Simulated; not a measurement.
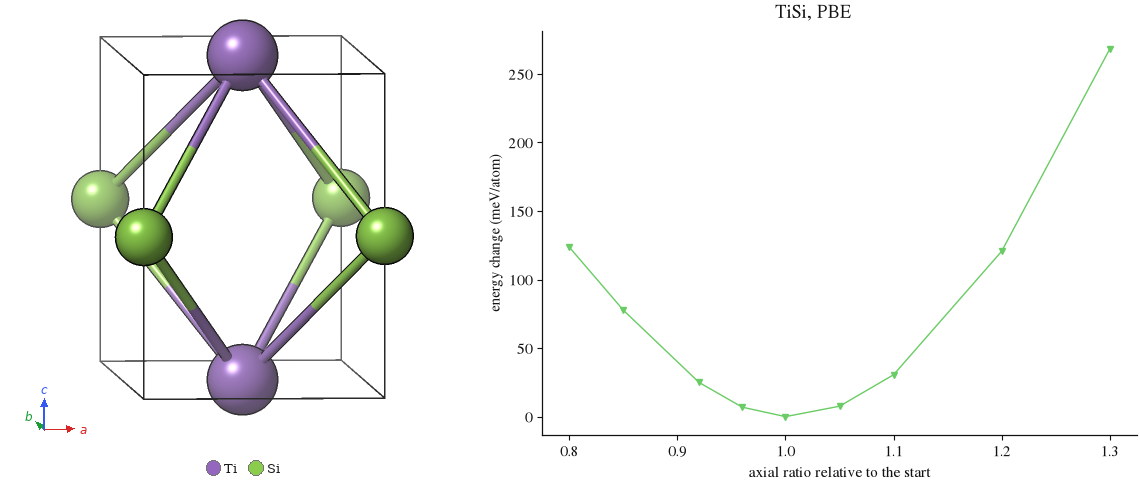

Plotted: energy change against relative axial ratio for TiSi, space group Cmmm (No. 65). The cell is drawn beside the plot.

Starting cell:
```
CELL_PARAMETERS angstrom
1.81618 -2.11762 0.00000
1.81618 2.11762 0.00000
0.00000 0.00000 3.80393
ATOMIC_POSITIONS crystal
Ti 0.50000 0.50000 0.00000
Si 0.00000 0.00000 0.50000
```

Method: deformation of a crystal at fixed volume, lengths along the axis scaled against those across it, fractional coordinates fixed, by plane-wave density functional theory with PAW datasets, free energies less that of the undisturbed cell, pressure positive in compression; scalar-relativistic. Level: PBE, no spin polarisation.

wave cutoff 420 eV; k mesh 20×20×14; occupations Gaussian; smearing width 0.15 eV; k shift (0, 0, 0) (mesh steps); start as given; path axial; axis direction (0, 0, 1) (Cartesian unit vector).

From this curve and the settings, what does the calculation give for the pressure at the same points?

The pressure goes from 4.907 GPa at relative axial ratio 0.80 to −0.048 GPa at 1.30, not monotonically, with a low of −1.383 GPa at 1.20, and changes sign near 1.00.

```json
{"axial ratio relative to the start": "0.80", "pressure (GPa)": "4.907"}
{"axial ratio relative to the start": "0.85", "pressure (GPa)": "3.713"}
{"axial ratio relative to the start": "0.92", "pressure (GPa)": "1.885"}
{"axial ratio relative to the start": "0.96", "pressure (GPa)": "0.887"}
{"axial ratio relative to the start": "1.00", "pressure (GPa)": "0.044"}
{"axial ratio relative to the start": "1.05", "pressure (GPa)": "-0.741"}
{"axial ratio relative to the start": "1.10", "pressure (GPa)": "-1.278"}
{"axial ratio relative to the start": "1.20", "pressure (GPa)": "-1.383"}
{"axial ratio relative to the start": "1.30", "pressure (GPa)": "-0.048"}
```

Caveats: reference crystal is not relaxed; the atomic fractions, and in a volume scan the shape, are frozen while scaling, which makes layered, chain and framework solids too stiff.

Timing: 9 of the runs behind this (PBE single point; inputs of 2 atoms) needed 15 to 21 s of wall time each (median 16 s), on one thread of Arm Neoverse V1. Launch command: `dft run input.yaml --threads 1 --pin off --max-ram 2560MiB --backend cpu --events-out ev --progress --plain --runs-dir out`. The hosts were shared, and the program was a development build.
